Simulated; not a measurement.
Read the following structure.

```
Mg Se
1.0
     5.93786    0.00000    0.00000
     0.00000    5.93786    0.00000
     0.00000    0.00000    5.93786
Mg Se
4 4
Direct
  0.00000 0.00000 0.00000
  0.00000 0.50000 0.50000
  0.50000 0.00000 0.50000
  0.50000 0.50000 0.00000
  0.25000 0.25000 0.75000
  0.25000 0.75000 0.25000
  0.75000 0.25000 0.25000
  0.75000 0.75000 0.75000
```

Question: Say what kind of structure these coordinates give.

Answer: The material is MgSe. The space group is F-43m (No. 216); the lattice is face-centred cubic. Prototype: zinc blende (sphalerite type). Atoms per cell: 8 (4 Mg, 4 Se). The polyhedra are MgSe4 tetrahedra; they share corners. Mg bonds to four Se in a tetrahedral arrangement at 2.57 Å. Each Se atom is coordinated by four Mg in a tetrahedral arrangement at 2.57 Å. The bonds build a three-dimensional framework.

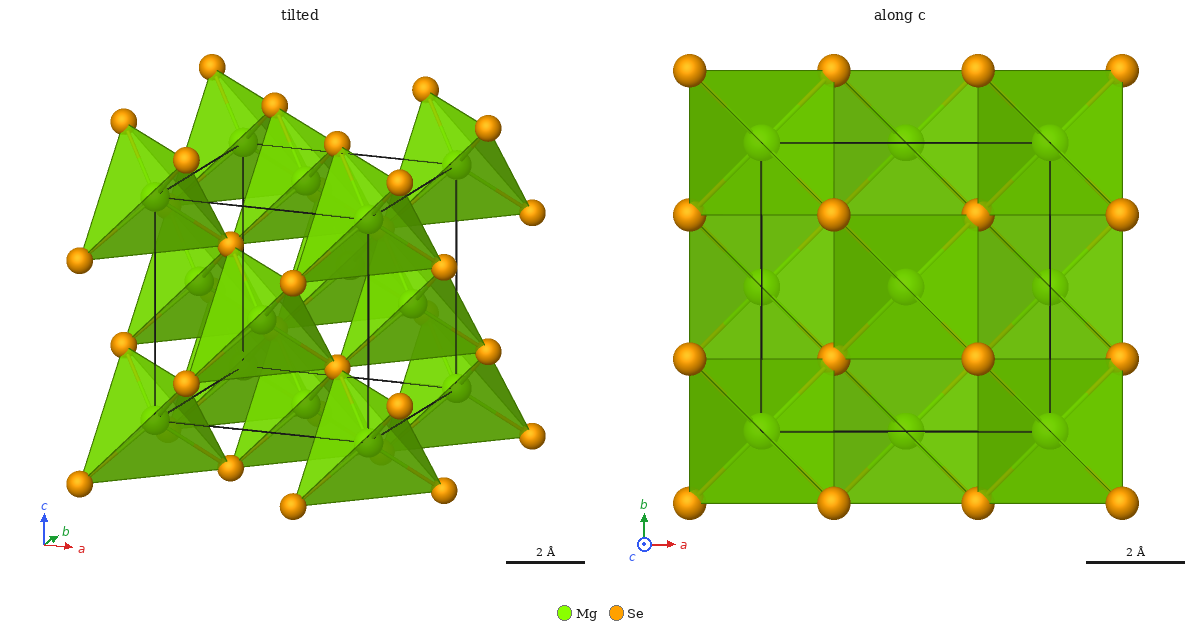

Crystal structure, polyhedral style, seen slightly off an axis and along the c axis. Lines trace the edges of the conventional unit cell. Some neighbours outside the box are added.

The model was built from a structure listed in the Materials Project. Earlier steps of the study may have refined or changed the cell and positions. An electronic-structure calculation with the program was run on it.

Run time: the PBEsol single point behind this (16 atoms in its input) took 3.5 s of wall time on 4 threads (processor not recorded). The command was `dft run input.yaml --threads 4 --pin off --max-ram 5120MiB --backend cpu --events-out ev --progress --plain --runs-dir out`. The program was a development build.
